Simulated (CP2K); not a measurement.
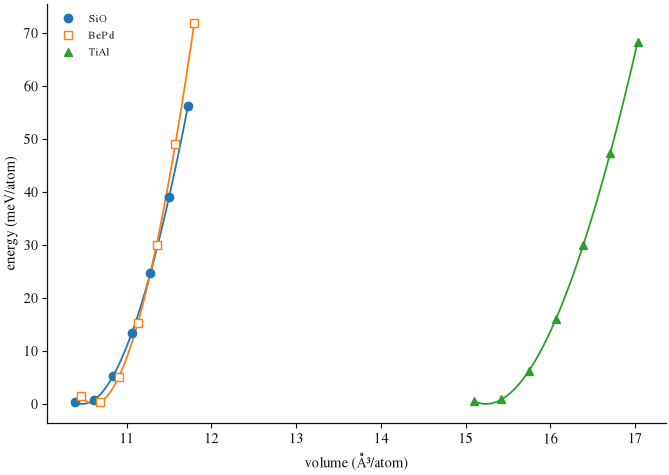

The picture above shows the energy against volume, with one curve for each compound, for BePd, SiO and TiAl (all in space group Pm-3m (No. 221)).

How it was computed, with CP2K 2026.2: DFT in Gaussian orbitals with a plane-wave density, no spin polarisation; energies at scaled volumes of the given cell, shape and fractions fixed, counted from the fit's minimum, third-order Birch-Murnaghan fit. Level: LDA.

occupations Fermi–Dirac; potentials GTH PADE with UZH TZVP basis.

Settings that differ: SiO: density cutoff 8160 eV, k mesh 9×9×9, smearing width 0.05 eV; BePd: density cutoff 11600 eV, k mesh 9×9×9, smearing width 0.0259 eV; TiAl: density cutoff 6120 eV, k mesh 8×8×8, smearing width 0.1 eV.

> Order the curves by fitted equilibrium volume, smallest first.

SiO 10.481, BePd 10.614, TiAl 15.239 Å³/atom.

> Order the curves by fitted bulk modulus, smallest first.

TiAl 125.4, SiO 145.9, BePd 212.6 GPa.

The computed values:

SiO:
```
volume (Å³/atom)  energy (meV/atom)
           10.39               0.32
           10.62               0.80
           10.84               5.21
           11.06              13.28
           11.28              24.68
           11.50              39.06
           11.72              56.11
```

BePd:
```
volume (Å³/atom)  energy (meV/atom)
           10.46               1.49
           10.68               0.31
           10.91               5.11
           11.13              15.21
           11.35              30.06
           11.57              49.11
           11.80              71.90
```

TiAl:
```
volume (Å³/atom)  energy (meV/atom)
           15.10               0.50
           15.42               0.84
           15.74               6.17
           16.06              16.00
           16.39              29.88
           16.71              47.40
           17.03              68.19
```

Time and hardware: 3 timed runs behind this (LDA equation of state; inputs of 2 atoms) took 2.2 to 5.7 min of wall time each, on one thread of Arm Neoverse V1 or Arm Neoverse V2. The hosts were shared, so the times are rough.
